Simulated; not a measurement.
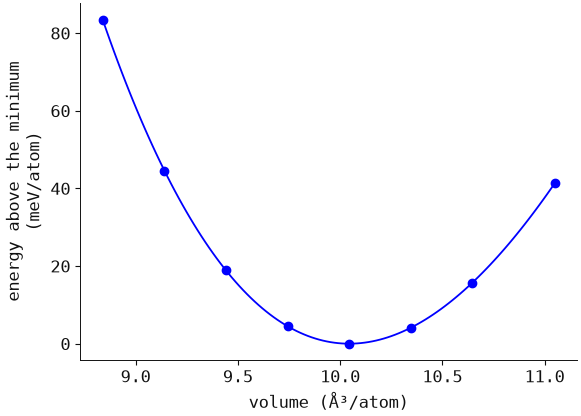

The figure shows the energy above the minimum against volume.

Calculation: third-order Birch-Murnaghan fit to density functional energies at scaled volumes of the given relaxed cell, shape and atoms relaxed at each volume (as far as symmetry leaves them free); energies count from the fitted minimum; plane waves with PAW datasets, Γ-centred k mesh. Level: PBEsol, no spin polarisation.

Q: For which of these solids was it computed?
A. CaB₆, Pm-3m (No. 221)
B. NaCl, Fm-3m (No. 225)
C. Bi₂Pd, C2/m (No. 12)

A: A, CaB₆: energy above the minimum from 0.0 meV/atom to 83.5 meV/atom, V0 10.04 Å³/atom, B0 152 GPa. The others give: Bi₂Pd, energy above the minimum from −0.2 meV/atom to 102.2 meV/atom, V0 24.83 Å³/atom, B0 64.3 GPa; NaCl, energy above the minimum from 0.0 meV/atom to 7.2 meV/atom, V0 21.98 Å³/atom, B0 25.9 GPa.

For CaB₆, limits of the calculation: a crossing between the sampled k points may be missed; the gap is small or closes, and spin-orbit coupling could change it.

Time and hardware: 21 of the runs behind this (inputs of 2 to 7 atoms) took 1.1 s to 5.4 min of wall time each (median 5.7 s), on 1 to 2 threads of various Arm Neoverse and Intel Xeon processors. The hosts were shared, and the program was a development build.
